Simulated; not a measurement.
System: Ir, space group Fm-3m (No. 225).

The given structure:
```
Ir
1.0
     0.00000    1.91970    1.91970
     1.91970    0.00000    1.91970
     1.91970    1.91970    0.00000
Ir
1
Direct
  0.00000 0.00000 0.00000
```

How it was computed, with an electronic-structure code: periodic Kohn-Sham DFT of a crystal at fixed atoms, scaled to the stated factor times the given cell; pressure positive in compression, energy less spherical unpolarised free atoms. Level: PBEsol.

method all-electron LAPW; relativity scalar; k mesh 18×18×18; occupations Fermi–Dirac; smearing width 0.05 eV; basis error target 0.5 (meV/atom); nucleus Gaussian.

V(given) is 14.15 Å³/atom.

What does the calculation give for the energy less free atoms and pressure against V/V(given)? The V/V(given) takes the values 0.94, 0.96, 0.98, 0.99, 1.00, 1.01, 1.02, 1.04, 1.06.

A third-order Birch–Murnaghan fit gives V0 = 14.05 Å³/atom, B0 = 386 GPa and B′ = 5.0. The energy less free atoms is −10.1408 eV/atom at V/V(given) 0.94 and −10.1264 eV/atom at 1.06; the lowest computed point is at V/V(given) 0.99 (−10.1941 eV/atom), in a single well. The pressure falls from 24.2 GPa at V/V(given) 0.94 to −21.4 GPa at 1.06, and changes sign near 0.99.

```csv
V/V(given),energy less free atoms (eV/atom),pressure (GPa)
0.94,-10.1408,24.2
0.96,-10.1745,14.1
0.98,-10.1914,5.2
0.99,-10.1941,1.1
1.00,-10.1934,-2.7
1.01,-10.1894,-6.3
1.02,-10.1823,-9.7
1.04,-10.1595,-15.9
1.06,-10.1264,-21.4
```

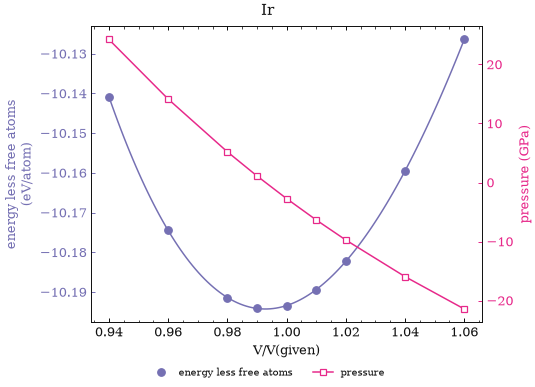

Note: no spin-orbit coupling on heavy atoms.

Run times: 9 timed runs behind this took 20 to 26 s of wall time each (median 23 s), on one thread of Arm Neoverse V2. Launch command: `dft run input.yaml --threads 1 --pin off --max-ram 3072MiB --backend cpu --events-out ev --progress --plain --runs-dir out`. The hosts were shared, and the program was a development build.
